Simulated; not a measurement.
The structure in question:

```cif
data_structure
_symmetry_space_group_name_H-M 'P 1'
_symmetry_Int_Tables_number 1
_cell_length_a 11.0427
_cell_length_b 6.3755
_cell_length_c 8.3316
_cell_angle_alpha 90.000
_cell_angle_beta 116.219
_cell_angle_gamma 90.000
_cell_volume 526.22
loop_
_atom_site_label
_atom_site_type_symbol
_atom_site_fract_x
_atom_site_fract_y
_atom_site_fract_z
_atom_site_occupancy
W1 W 0.25312 0.75681 0.01016 1
W2 W 0.00231 0.00000 0.00090 1
W3 W 0.25312 0.24319 0.01016 1
W4 W 0.49783 0.00000 0.98447 1
S1 S 0.14651 0.25823 0.20885 1
S2 S 0.39446 0.00000 0.24925 1
S3 S 0.64651 0.24177 0.20885 1
S4 S 0.40643 0.50000 0.21480 1
S5 S 0.51808 0.74387 0.78856 1
S6 S 0.76329 0.50000 0.79298 1
S7 S 0.01808 0.75613 0.78856 1
S8 S 0.76534 0.00000 0.79724 1
H1 H 0.32863 0.00000 0.36593 1
W5 W 0.75312 0.25681 0.01016 1
W6 W 0.50231 0.50000 0.00090 1
W7 W 0.75312 0.74319 0.01016 1
W8 W 0.99783 0.50000 0.98447 1
S9 S 0.64651 0.75823 0.20885 1
S10 S 0.89446 0.50000 0.24925 1
S11 S 0.14651 0.74177 0.20885 1
S12 S 0.90643 0.00000 0.21480 1
S13 S 0.01808 0.24387 0.78856 1
S14 S 0.26329 0.00000 0.79298 1
S15 S 0.51808 0.25613 0.78856 1
S16 S 0.26534 0.50000 0.79724 1
H2 H 0.82863 0.50000 0.36593 1
```

Work out the structure from the coordinates.

The solid is HW4S8. Space group Cm (No. 8), lattice base-centred monoclinic. Cell content 2 H, 8 W, 16 S; Z = 2. The neighbours of W are six S in a distorted trigonal prismatic arrangement at 2.37 to 2.90 Å. The neighbours of H is one S at 1.45 Å. Some metal-metal contacts may not be counted. Counting contacts within bonding distance, the coordination numbers are S 3 to 4 (mean 3.1). Some metal-metal contacts may not be counted. The contacts within bonding distance build HW4S8 layers parallel to (001).

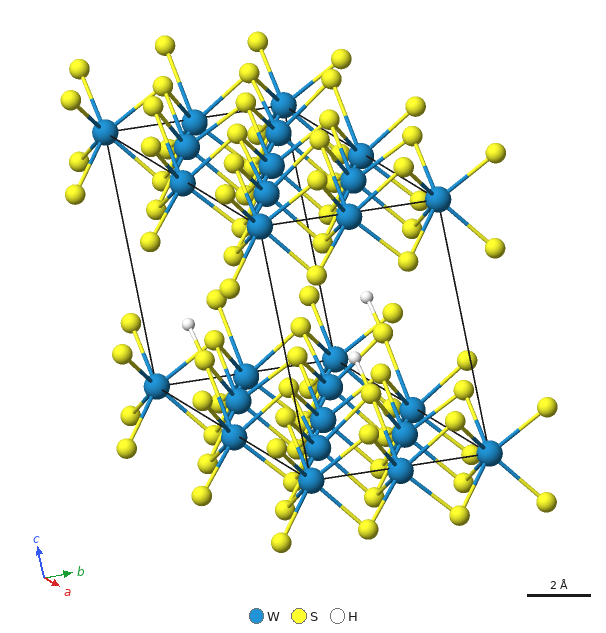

The crystal in a ball-and-stick representation, seen slightly off an axis. The wireframe shows the conventional unit cell. Some atoms of the next cells are drawn as well. Colours: hydrogen white, tungsten blue, sulfur yellow.

The structure was taken from a structure listed in the Materials Project, repeated into a supercell with a point defect put in. Later steps of the study changed the cell or its atoms. It was run through an electronic-structure code as a DFT input.

A run of the PBE path search behind this (13 atoms in its input) took 2.9 min of wall time on 4 threads of Intel Xeon Platinum 8175M (Skylake/Cascade Lake), with a peak memory of 1.5 GiB. The command was `dft run input.yaml --threads 4 --pin off --max-ram 8192MiB --backend cpu --events-out ev --progress --plain --runs-dir out`. The host was shared with other jobs. The program was a development build.
